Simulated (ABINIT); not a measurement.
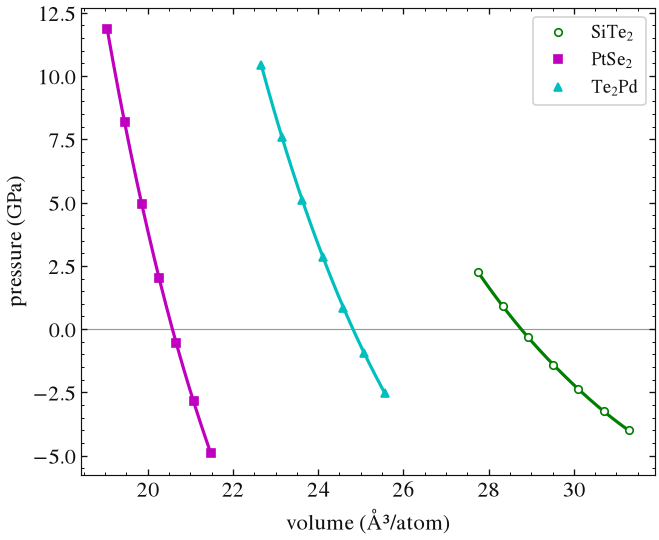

The plot gives the computed pressure against volume, with one curve for each compound, for PtSe₂, SiTe₂ and Te₂Pd (all in space group P-3m1 (No. 164)).

How it was computed, with ABINIT 10.8.3: plane-wave DFT, no spin polarisation; energies at scaled volumes of the given cell, shape and fractions fixed, counted from the fit's minimum, third-order Birch-Murnaghan fit. Level: PBEsol.

occupations Fermi–Dirac; smearing width 0.05 eV; potentials PseudoDojo NC SR PBEsol v0.4.1 standard.

Settings that differ: SiTe2: wave cutoff 1090 eV, k mesh 8×8×4; PtSe2: wave cutoff 1170 eV, k mesh 8×8×5; Te2Pd: wave cutoff 1120 eV, k mesh 8×8×5.

Q: Order the curves by fitted equilibrium volume, smallest first.

A: PtSe₂ 20.581, Te₂Pd 24.825, SiTe₂ 28.773 Å³/atom.

Q: Order the curves by fitted bulk modulus, smallest first.

A: SiTe₂ 57.7, Te₂Pd 91.8, PtSe₂ 127.1 GPa.

Note: pressures at fixed basis lie under the slope of the energies; spin-orbit coupling left out, heavy elements (PtSe2); shape and atomic fractions are frozen while scaling, which makes layered, chain and framework solids too stiff.

Run times: 3 timed runs behind this (PBEsol equation of state; inputs of 3 atoms) needed 8.1 to 24 min of wall time each, on 1 to 4 threads or MPI ranks of Arm Neoverse V1 or Arm Neoverse V2. Launch command of the longest: `abinit run.abi > log 2>&1`. The hosts were shared with other jobs, which can slow a run.
